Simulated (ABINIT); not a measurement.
System: rocksalt BaTe, space group Fm-3m, 2 atoms in the primitive cell.

```cif
data_structure
_symmetry_space_group_name_H-M 'P 1'
_symmetry_Int_Tables_number 1
_cell_length_a 4.8225
_cell_length_b 4.8225
_cell_length_c 4.8225
_cell_angle_alpha 60.000
_cell_angle_beta 60.000
_cell_angle_gamma 60.000
_cell_volume 79.30
loop_
_atom_site_label
_atom_site_type_symbol
_atom_site_fract_x
_atom_site_fract_y
_atom_site_fract_z
_atom_site_occupancy
Ba1 Ba 0.00000 0.00000 0.00000 1
Te1 Te 0.50000 0.50000 0.50000 1
```

Computed with ABINIT 10.8.3 (patched build): TB-mBJ, JTH PAW LDA v2.0, no spin polarisation, no spin-orbit coupling, 7×7×7 k mesh, 490 eV cutoff, Fermi-Dirac smearing of 0.05 eV.

What does the calculation give for the electronic structure?

There is a gap; over the k points computed it is 2.02 eV (indirect; the smallest direct gap on the k mesh is 2.40 eV). Within the window shown, the tallest peak of the filled states lies 0.9 eV under the valence-band top, at about 5 states per eV and cell.

This set's barium file shifts pressures by 1.5 GPa and gaps by 0.1 eV against other sets. The constant c of TB-mBJ comes from the pseudo density here, which moves gaps by up to 0.3 eV between sets of potentials. The PAW data sets were made with another functional. Spin-orbit coupling is left out, which matters for Ba and Te.

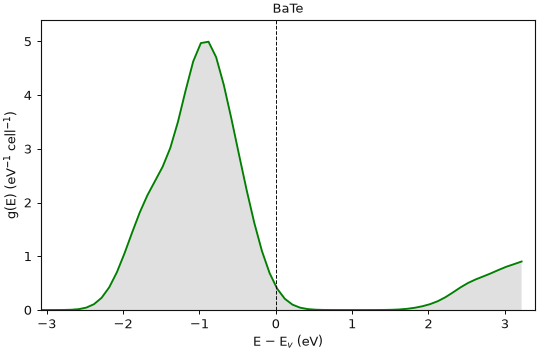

Density of states. Energies are counted from the top of the valence band. The DOS curve is built from the levels of the k mesh with Gaussians 0.55 eV wide, which also blur the band edges; ripples of that width can come from the mesh.

Timing: the TB-mBJ band structure behind this (2 atoms in its input) took 2.5 min on 4 MPI ranks of Intel Xeon Platinum 8375C (Ice Lake). Command: `mpirun --bind-to none -np 4 abinit run.abi > log 2>&1`. The host was shared with other jobs, which can slow a run.
